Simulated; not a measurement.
Here is a crystal structure:

```cif
data_structure
_symmetry_space_group_name_H-M 'P 1'
_symmetry_Int_Tables_number 1
_cell_length_a 3.1686
_cell_length_b 3.1686
_cell_length_c 3.1686
_cell_angle_alpha 90.000
_cell_angle_beta 90.000
_cell_angle_gamma 90.000
_cell_volume 31.81
loop_
_atom_site_label
_atom_site_type_symbol
_atom_site_fract_x
_atom_site_fract_y
_atom_site_fract_z
_atom_site_occupancy
W1 W 0.00000 0.00000 0.00000 1
W2 W 0.50000 0.50000 0.50000 1
```

Question: Summarise the structure in words.

Answer: The element is tungsten. Its lattice is body-centred cubic, its space group Im-3m (No. 229). Among the common structure types it is body-centred cubic (W type). The cell holds two atoms. About every W there are eight W in a cubic arrangement at 2.74 Å. Some metal-metal contacts may not be counted. The bonds build a three-dimensional framework.

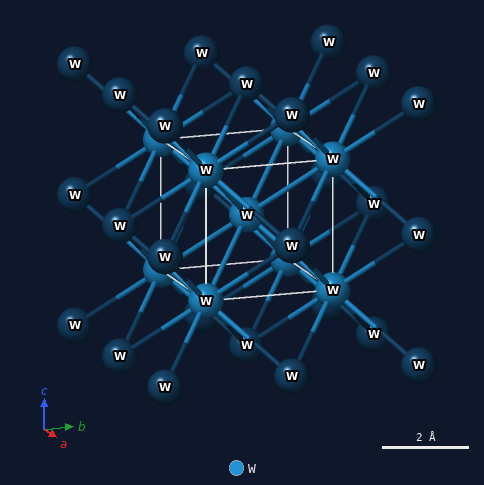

This ball-and-stick model is shown slightly off an axis. The frame is the conventional unit cell; atoms at its boundary are shown with their periodic copies. The first bonded neighbours in the surrounding cells are also shown, in fainter colours. Colours: tungsten blue.

The cell started as a measured structure from the Crystallography Open Database. Atoms and cell were optimised with DFT r2SCAN, scalar-relativistic, plane waves, PAW.

Run time: the r2SCAN cell relaxation behind this (2 atoms in its input) took 3.8 min of wall time on one thread of Arm Neoverse V1, with a peak memory of 0.7 GiB. Launch command: `dft run input.yaml --threads 1 --pin off --max-ram 2560MiB --backend cpu --events-out ev --progress --plain --runs-dir out`. The host was shared, so the time is rough. The program was a development build.
